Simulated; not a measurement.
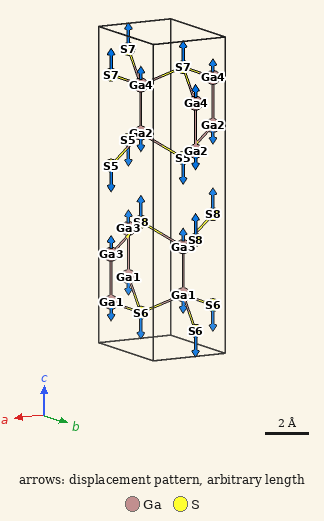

One vibrational mode of crystalline GaS at the zone centre. Displacements are drawn as blue arrows; their common scale and sign are arbitrary. The picture is a ball-and-stick view of the cell of the calculation, seen from a free direction.

The calculation used DFT PBEsol, scalar-relativistic, plane waves, PAW. Settings: plane-wave cutoff 420 eV; k-point mesh 12 × 12 × 2; occupations fixed; no spin polarisation.

Frequencies are those without the non-analytic (LO–TO) term.

Q: Describe the mode and give its frequency.

A: This is the A₁g mode at 5.36 THz, optical level 6 of 11, counted from below (close levels taken together), Raman-active by symmetry. All motion is along c; atoms of one kind move against one another, with no net shift of any sublattice; of the bonds it mainly stretches Ga–Ga, all in phase; the kinetic energy is shared as S 54 %, Ga 46 %.

Cost: the PBEsol phonon run behind this took 7.7 min (wall time) on 2 threads of Arm Neoverse V1, with a peak memory of 3 GiB. The host was shared, so the time is rough. The program was a development build.
